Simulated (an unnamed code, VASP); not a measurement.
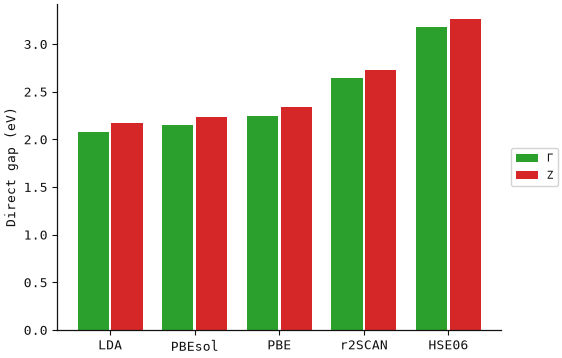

Direct gap at each named k point, by several methods on one cell of Bi₂S₂O, space group P4/nmm, 10 atoms in the cell; a = 3.954 Å, c = 14.051 Å (tetragonal axes). All runs are without spin-orbit coupling and carry no moments. The smallest gap is indirect or lies off these points.

Question: How do the methods rank at Γ?

Answer: From low to high: LDA 2.08, PBEsol 2.15, PBE 2.25, r2SCAN 2.65, HSE06 3.18 eV.

| method | program | Γ (eV) | Z (eV) |
| --- | --- | --- | --- |
| LDA | unnamed code | 2.08 | 2.17 |
| PBEsol | unnamed code | 2.15 | 2.24 |
| PBE | VASP | 2.25 | 2.34 |
| r2SCAN | unnamed code | 2.65 | 2.73 |
| HSE06 | unnamed code | 3.18 | 3.26 |

Settings. LDA: unnamed-code PAW, 7×7×2 k mesh, 420 eV cutoff, Fermi-Dirac smearing of 0.05 eV (unnamed code). PBEsol: unnamed-code PAW, 7×7×2 k mesh, 420 eV cutoff, Fermi-Dirac smearing of 0.05 eV (unnamed code). PBE: VASP PAW PBE potentials, release 64 (Bi_d, S, O), 7×7×2 k mesh, 520 eV cutoff, Fermi-Dirac smearing of 0.05 eV (VASP). r2SCAN: unnamed-code PAW, 7×7×2 k mesh, 500 eV cutoff, Fermi-Dirac smearing of 0.05 eV (unnamed code). HSE06: unnamed-code PAW, 6×6×2 k mesh, 420 eV cutoff, Fermi-Dirac smearing of 0.05 eV (unnamed code).

The runs come from different programs and meshes, which adds differences of its own. Spin-orbit coupling is left out, which matters for Bi. The cell comes from a database of computed structures, and whether it is the stable form of this composition wasn't checked. LDA, PBEsol, r2SCAN and HSE06: the PAW data sets were made with another functional. Over all k points computed the smallest gap is 0.90 eV in LDA, 0.93 eV in PBEsol, 1.15 eV in PBE (mesh alone), 1.19 eV in r2SCAN and 1.37 eV in HSE06 (mesh alone), and a mesh with an odd division can miss a smaller one.

Wall times: PBEsol band structure in the unnamed code, 19 s on 4 threads; r2SCAN band structure in the unnamed code, 21 s on 4 threads; LDA band structure in the unnamed code, 24 s on 4 threads; HSE06 single point in the unnamed code, 45 s on one NVIDIA H100 GPU, with 2 threads. They ran on 1 to 4 threads of various AMD EPYC, Arm Neoverse and Intel Xeon processors, plus one NVIDIA H100 GPU for one of the runs. The times give a sense of scale, and aren't a controlled comparison. The hosts were shared, and the unnamed code was a development build.
